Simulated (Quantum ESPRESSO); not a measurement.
## Projected density-of-states run of PtSe2 (part 1 of 2)

The run: projected density-of-states run of PtSe2 (P-3m1, 3 atoms in the cell). Method and program: Kohn-Sham DFT of a periodic cell, PBEsol, DFT+U, PseudoDojo 0.4.1 SR PBEsol standard, no spin polarisation (Quantum ESPRESSO 7.5).

The structure derives from an entry of the Crystallography Open Database.

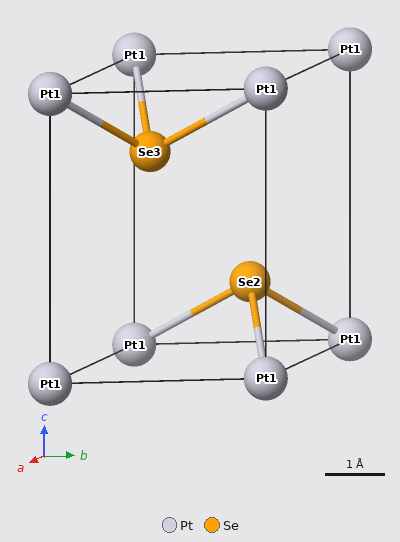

Figure 1. The structure (ball-and-stick view of the cell of the calculation, seen slightly off an axis; atoms are numbered from 1 in the order of the input).

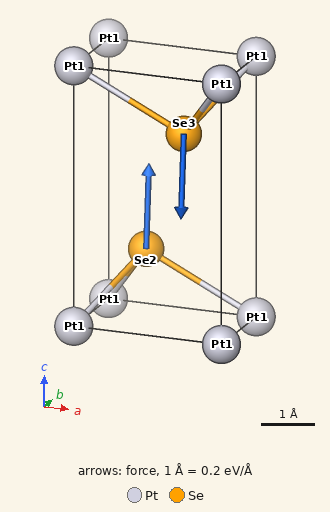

Figure 2. Forces on the atoms as blue arrows (ball-and-stick view of the cell of the calculation, seen slightly off an axis; atoms are numbered from 1 in the order of the input). The largest act on Se2, Se3 (0.34 eV/Å). 

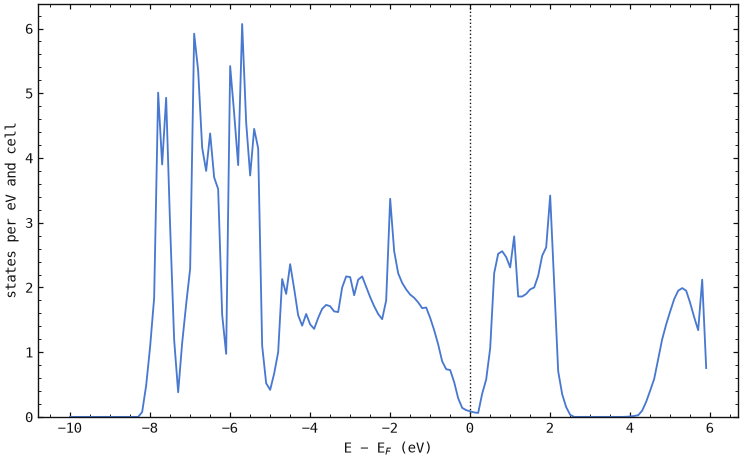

Figure 3. Density of states from the levels on the mesh of the run, whose fine structure reflects that mesh, with energies from the Fermi level of the run. At the top of the window the curve may fall because the computed bands end.

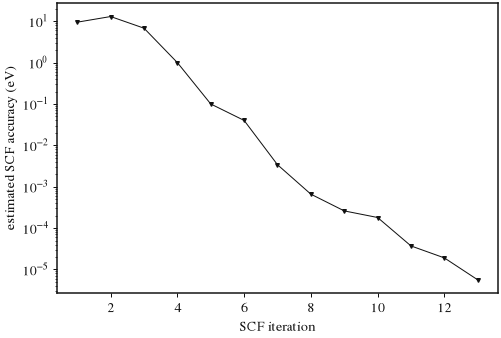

Figure 4. Convergence of the self-consistent field: estimated SCF accuracy against the iteration. The field takes 13 iterations in all.

These pictures come from the run below.

**Input**
```
&CONTROL
  calculation = 'scf'
  prefix = 'pwscf'
  outdir = './tmp'
  pseudo_dir = './pseudo'
  tprnfor = .true.
  disk_io = 'low'
/
&SYSTEM
  ibrav = 0
  nat = 3
  ntyp = 2
  ecutwfc = 86
  nbnd = 37
  occupations = 'smearing'
  smearing = 'gaussian'
  degauss = 0.00367493
  nosym = .true.
/
&ELECTRONS
  conv_thr = 7.5d-07
  electron_maxstep = 100
  mixing_beta = 0.3
  mixing_ndim = 12
  startingpot = 'file'
/
ATOMIC_SPECIES
Pt   195.0840 Pt.upf
Se    78.9710 Se.upf
CELL_PARAMETERS angstrom
   3.7240002900    0.0000000000    0.0000000000
  -1.8620001500    3.2250788600    0.0000000000
   0.0000000000    0.0000000000    5.0619995800
ATOMIC_POSITIONS crystal
Pt     0.0000000000    0.0000000000    0.0000000000
Se     0.3333333333    0.6666666667    0.2500000000
Se     0.6666666667    0.3333333333    0.7500000000
K_POINTS automatic
3 3 2 0 0 0
HUBBARD {ortho-atomic}
U Pt-5d 7.0
```

**File pp_density.in**
```
&INPUTPP
  prefix = 'pwscf'
  outdir = './tmp'
  filplot = 'density.dat'
  plot_num = 0
/
&PLOT
  nfile = 1
  filepp(1) = 'density.dat'
  iflag = 3
  output_format = 6
  fileout = 'density.cube'
/
```

**File pp_potential.in**
```
&INPUTPP
  prefix = 'pwscf'
  outdir = './tmp'
  filplot = 'potential.dat'
  plot_num = 11
/
&PLOT
  nfile = 1
  filepp(1) = 'potential.dat'
  iflag = 3
  output_format = 6
  fileout = 'potential.cube'
/
```

**File pp_elf.in**
```
&INPUTPP
  prefix = 'pwscf'
  outdir = './tmp'
  filplot = 'elf.dat'
  plot_num = 8
/
&PLOT
  nfile = 1
  filepp(1) = 'elf.dat'
  iflag = 3
  output_format = 6
  fileout = 'elf.cube'
/
```

**File nscf.in**
```
&CONTROL
  calculation = 'nscf'
  prefix = 'pwscf'
  outdir = './tmp'
  pseudo_dir = './pseudo'
  disk_io = 'low'
/
&SYSTEM
  ibrav = 0
  nat = 3
  ntyp = 2
  ecutwfc = 86
  nbnd = 37
  occupations = 'tetrahedra_opt'
  nosym = .true.
/
&ELECTRONS
  conv_thr = 1d-08
  electron_maxstep = 100
  mixing_beta = 0.3
  mixing_ndim = 12
  startingpot = 'file'
/
ATOMIC_SPECIES
Pt   195.0840 Pt.upf
Se    78.9710 Se.upf
CELL_PARAMETERS angstrom
   3.7240002900    0.0000000000    0.0000000000
  -1.8620001500    3.2250788600    0.0000000000
   0.0000000000    0.0000000000    5.0619995800
ATOMIC_POSITIONS crystal
Pt     0.0000000000    0.0000000000    0.0000000000
Se     0.3333333333    0.6666666667    0.2500000000
Se     0.6666666667    0.3333333333    0.7500000000
K_POINTS automatic
5 5 3 0 0 0
HUBBARD {ortho-atomic}
U Pt-5d 7.0
```

**File projwfc.in**
```
&PROJWFC
  prefix = 'pwscf'
  outdir = './tmp'
  filpdos = 'p'
  Emin = -2
  Emax = 23
  DeltaE = 0.05
/
```

**File start.in**
```
&CONTROL
  calculation = 'scf'
  prefix = 'pwscf'
  outdir = './tmp'
  pseudo_dir = './pseudo'
  disk_io = 'nowf'
/
&SYSTEM
  ibrav = 0
  nat = 3
  ntyp = 2
  ecutwfc = 86
  nbnd = 37
  occupations = 'smearing'
  smearing = 'gaussian'
  degauss = 0.00367493
  nosym = .true.
/
&ELECTRONS
  conv_thr = 7.5d-07
  electron_maxstep = 1
  mixing_beta = 0.3
  mixing_ndim = 12
  scf_must_converge = .false.
/
ATOMIC_SPECIES
Pt   195.0840 Pt.upf
Se    78.9710 Se.upf
CELL_PARAMETERS angstrom
   3.7240002900    0.0000000000    0.0000000000
  -1.8620001500    3.2250788600    0.0000000000
   0.0000000000    0.0000000000    5.0619995800
ATOMIC_POSITIONS crystal
Pt     0.0000000000    0.0000000000    0.0000000000
Se     0.3333333333    0.6666666667    0.2500000000
Se     0.6666666667    0.3333333333    0.7500000000
K_POINTS automatic
3 3 2 0 0 0
HUBBARD {ortho-atomic}
U Pt-5d 7.0
```

Run as:
```bash
OMP_NUM_THREADS=1 pw.x -in start.in > start.out
cp occup.txt tmp/pwscf.save/occup.txt
OMP_NUM_THREADS=1 pw.x -in pw.in > pw.out
OMP_NUM_THREADS=1 pp.x -in pp_density.in > pp_density.out
OMP_NUM_THREADS=1 pp.x -in pp_potential.in > pp_potential.out
OMP_NUM_THREADS=1 pp.x -in pp_elf.in > pp_elf.out
OMP_NUM_THREADS=1 pw.x -in nscf.in > nscf.out
OMP_NUM_THREADS=1 projwfc.x -in projwfc.in > projwfc.out
```

**What the program printed**
```
This program is part of the open-source Quantum ESPRESSO suite
     for quantum simulation of materials; please cite
         "P. Giannozzi et al., J. Phys.:Condens. Matter 21 395502 (2009);
         "P. Giannozzi et al., J. Phys.:Condens. Matter 29 465901 (2017);
         "P. Giannozzi et al., J. Chem. Phys. 152 154105 (2020);
          URL
     in publications or presentations arising from this work. More details at

     G-vector sticks info
     --------------------
     sticks:   dense  smooth     PW     G-vecs:    dense   smooth      PW
     Sum        1159    1159    349                44151    44151    6835

     Using Slab Decomposition

     bravais-lattice index     =            0
     lattice parameter (alat)  =       7.0373  a.u.
     unit-cell volume          =     410.2690 (a.u.)^3
     number of atoms/cell      =            3
     number of atomic types    =            2
     number of electrons       =        50.00
     number of Kohn-Sham states=           37
     kinetic-energy cutoff     =      86.0000  Ry
     charge density cutoff     =     344.0000  Ry
     scf convergence threshold =      7.5E-07
     mixing beta               =       0.3000
     number of iterations used =           12  plain     mixing
     Exchange-correlation= PBESOL
                           (   1   4  10   8   0   0   0)
     Hubbard projectors: ortho-atomic
     Hubbard parameters of DFT+U (Dudarev formulation) in eV:
     U(Pt-5d) =  7.0000

     Internal variables: lda_plus_u =T, lda_plus_u_kind = 0

     Internal variables: orbital_resolved =F, hub_pot_fix =F, apply_U = F

     celldm(1)=   7.037341  celldm(2)=   0.000000  celldm(3)=   0.000000
     celldm(4)=   0.000000  celldm(5)=   0.000000  celldm(6)=   0.000000

     crystal axes: (cart. coord. in units of alat)
               a(1) = (   1.000000   0.000000   0.000000 )
               a(2) = (  -0.500000   0.866025   0.000000 )
               a(3) = (   0.000000   0.000000   1.359291 )

     reciprocal axes: (cart. coord. in units 2 pi/alat)
               b(1) = (  1.000000  0.577350 -0.000000 )
               b(2) = (  0.000000  1.154701  0.000000 )
               b(3) = (  0.000000 -0.000000  0.735678 )

     PseudoPot. # 1 for Pt read from file:
     Pt.upf
     Pseudo is Norm-conserving + core correction, Zval = 18.0
     Generated using ONCVPSP code by D. R. Hamann
     Using radial grid of 1358 points,  8 beta functions with:
                l(1) =   0
                l(2) =   0
                l(3) =   1
                l(4) =   1
                l(5) =   2
                l(6) =   2
                l(7) =   3
                l(8) =   3

     PseudoPot. # 2 for Se read from file:
     Se.upf
     Pseudo is Norm-conserving + core correction, Zval = 16.0
     Generated using ONCVPSP code by D. R. Hamann
     Using radial grid of 1198 points,  6 beta functions with:
                l(1) =   0
                l(2) =   0
                l(3) =   1
                l(4) =   1
                l(5) =   2
                l(6) =   2

     atomic species   valence    mass     pseudopotential
     Pt               18.00   195.08400     Pt( 1.00)
     Se               16.00    78.97100     Se( 1.00)

     No symmetry found

   Cartesian axes

     site n.     atom                  positions (alat units)
         1        Pt     tau(   1) = (   0.0000000   0.0000000   0.0000000  )
         2        Se     tau(   2) = (  -0.0000000   0.5773503   0.3398227  )
         3        Se     tau(   3) = (   0.5000000   0.2886751   1.0194681  )

     number of k points=    10  Gaussian smearing, width (Ry)=  0.0037
                       cart. coord. in units 2pi/alat
        k(    1) = (   0.0000000   0.0000000   0.0000000), wk =   0.1111111
        k(    2) = (   0.0000000   0.0000000  -0.3678389), wk =   0.1111111
        k(    3) = (   0.0000000   0.3849002   0.0000000), wk =   0.2222222
        k(    4) = (   0.0000000   0.3849002  -0.3678389), wk =   0.2222222
        k(    5) = (   0.3333333   0.1924501   0.0000000), wk =   0.2222222
        k(    6) = (   0.3333333   0.1924501  -0.3678389), wk =   0.2222222
        k(    7) = (   0.3333333   0.5773503   0.0000000), wk =   0.2222222
        k(    8) = (   0.3333333   0.5773503  -0.3678389), wk =   0.2222222
        k(    9) = (   0.3333333  -0.1924501   0.0000000), wk =   0.2222222
        k(   10) = (   0.3333333  -0.1924501  -0.3678389), wk =   0.2222222

     Dense  grid:    44151 G-vectors     FFT dimensions: (  45,  45,  60)

     The initial density is read from file :
     ./tmp/pwscf.save/charge-density

     STARTING HUBBARD OCCUPATIONS:

     =================== HUBBARD OCCUPATIONS ===================
     ------------------------ ATOM    1 ------------------------
     Tr[ns(  1)] =   6.00000
     eigenvalues:
      -0.000  0.000  1.000  1.000  1.000
     eigenvectors (columns):
      -0.010  0.969  0.046  0.231  0.072
       0.045  0.124 -0.111 -0.710  0.683
       0.590 -0.069 -0.671  0.369  0.247
      -0.239 -0.201  0.365  0.550  0.683
       0.770 -0.005  0.635 -0.067 -0.016
     occupation matrix ns (before diag.):
       0.060 -0.120  0.072  0.192  0.012
      -0.120  0.983 -0.018  0.036 -0.034
       0.072 -0.018  0.647  0.128 -0.454
       0.192  0.036  0.128  0.902  0.183
       0.012 -0.034 -0.454  0.183  0.407

     Number of occupied Hubbard levels =    6.0000

     Atomic wfc used for Hubbard projectors are orthogonalized

     Starting wfcs are   28 randomized atomic wfcs +    9 random wfcs

     Self-consistent Calculation

     iteration #  1     ecut=    86.00 Ry     beta= 0.30
     Davidson diagonalization with overlap
     c_bands:  1 eigenvalues not converged
     c_bands:  1 eigenvalues not converged
     ethr =  1.00E-05,  avg # of iterations = 15.9

     =================== HUBBARD OCCUPATIONS ===================
     ------------------------ ATOM    1 ------------------------
     Tr[ns(  1)] =   7.76496
     eigenvalues:
       0.441  0.532  0.940  0.979  0.990
     eigenvectors (columns):
       0.015 -0.916  0.371  0.058 -0.142
       0.219 -0.180 -0.393  0.742  0.463
       0.598  0.201  0.644 -0.054  0.429
      -0.112  0.294  0.423  0.662 -0.532
       0.762 -0.045 -0.337 -0.074 -0.546
     occupation matrix ns (before diag.):
       0.599 -0.071  0.068  0.116 -0.019
      -0.071  0.935 -0.042  0.041 -0.101
       0.068 -0.042  0.755 -0.003 -0.235
       0.116  0.041 -0.003  0.930  0.061
      -0.019 -0.101 -0.235  0.061  0.664

     Number of occupied Hubbard levels =    7.7650

     total energy              =    -744.68095637 Ry
     estimated scf accuracy    <       0.69560817 Ry

     iteration #  2     ecut=    86.00 Ry     beta= 0.30
     Davidson diagonalization with overlap
     ethr =  1.39E-03,  avg # of iterations =  1.2

     total energy              =    -744.98189388 Ry
     estimated scf accuracy    <       0.96491607 Ry

     iteration #  3     ecut=    86.00 Ry     beta= 0.30
     Davidson diagonalization with overlap
     ethr =  1.39E-03,  avg # of iterations =  1.0

     total energy              =    -745.29762472 Ry
     estimated scf accuracy    <       0.50021122 Ry

     iteration #  4     ecut=    86.00 Ry     beta= 0.30
     Davidson diagonalization with overlap
     ethr =  1.00E-03,  avg # of iterations =  1.9

     total energy              =    -745.40048429 Ry
     estimated scf accuracy    <       0.07714595 Ry

     iteration #  5     ecut=    86.00 Ry     beta= 0.30
     Davidson diagonalization with overlap
     ethr =  1.54E-04,  avg # of iterations =  1.1

     total energy              =    -745.41477833 Ry
     estimated scf accuracy    <       0.00761582 Ry

     iteration #  6     ecut=    86.00 Ry     beta= 0.30
     Davidson diagonalization with overlap
     ethr =  1.52E-05,  avg # of iterations =  1.0

     total energy              =    -745.41674227 Ry
     estimated scf accuracy    <       0.00294920 Ry

     iteration #  7     ecut=    86.00 Ry     beta= 0.30
     Davidson diagonalization with overlap
     ethr =  5.90E-06,  avg # of iterations =  1.0

     total energy              =    -745.41728050 Ry
     estimated scf accuracy    <       0.00025167 Ry

     iteration #  8     ecut=    86.00 Ry     beta= 0.30
     Davidson diagonalization with overlap
     ethr =  5.03E-07,  avg # of iterations =  1.3

     total energy              =    -745.41735517 Ry
     estimated scf accuracy    <       0.00004834 Ry

     iteration #  9     ecut=    86.00 Ry     beta= 0.30
     Davidson diagonalization with overlap
     ethr =  9.67E-08,  avg # of iterations =  1.3

     total energy              =    -745.41736306 Ry
     estimated scf accuracy    <       0.00001881 Ry

     iteration # 10     ecut=    86.00 Ry     beta= 0.30
     Davidson diagonalization with overlap
     ethr =  3.76E-08,  avg # of iterations =  2.1

     total energy              =    -745.41737157 Ry
     estimated scf accuracy    <       0.00001326 Ry

     iteration # 11     ecut=    86.00 Ry     beta= 0.30
     Davidson diagonalization with overlap
     ethr =  2.65E-08,  avg # of iterations =  2.0

     total energy              =    -745.41737493 Ry
     estimated scf accuracy    <       0.00000269 Ry

     iteration # 12     ecut=    86.00 Ry     beta= 0.30
     Davidson diagonalization with overlap
     ethr =  5.39E-09,  avg # of iterations =  2.0

     total energy              =    -745.41737761 Ry
     estimated scf accuracy    <       0.00000137 Ry

     iteration # 13     ecut=    86.00 Ry     beta= 0.30
     Davidson diagonalization with overlap
     ethr =  2.74E-09,  avg # of iterations =  2.0

     End of self-consistent calculation

     =================== HUBBARD OCCUPATIONS ===================
     ------------------------ ATOM    1 ------------------------
     Tr[ns(  1)] =   8.94902
     eigenvalues:
       0.763  0.763  0.981  0.984  0.984
     eigenvectors (columns):
      -0.000 -0.000  1.000 -0.000 -0.000
      -0.568  0.548 -0.000 -0.560  0.253
      -0.547 -0.568 -0.000 -0.253 -0.560
      -0.427 -0.442  0.000  0.326  0.718
      -0.442  0.427  0.000  0.719 -0.325
     occupation matrix ns (before diag.):
       0.981 -0.000 -0.000 -0.000 -0.000
      -0.000  0.846 -0.000 -0.000 -0.107
      -0.000 -0.000  0.846 -0.107 -0.000
      -0.000 -0.000 -0.107  0.900 -0.000
      -0.000 -0.107 -0.000 -0.000  0.900

     Number of occupied Hubbard levels =    8.9490

          k = 0.0000 0.0000 0.0000 (  5555 PWs)   bands (ev):
```

Cost: the Quantum ESPRESSO run behind this (3 atoms in its input) took 2.1 min (wall time) on one thread of Arm Neoverse V2. The host was shared with other jobs.
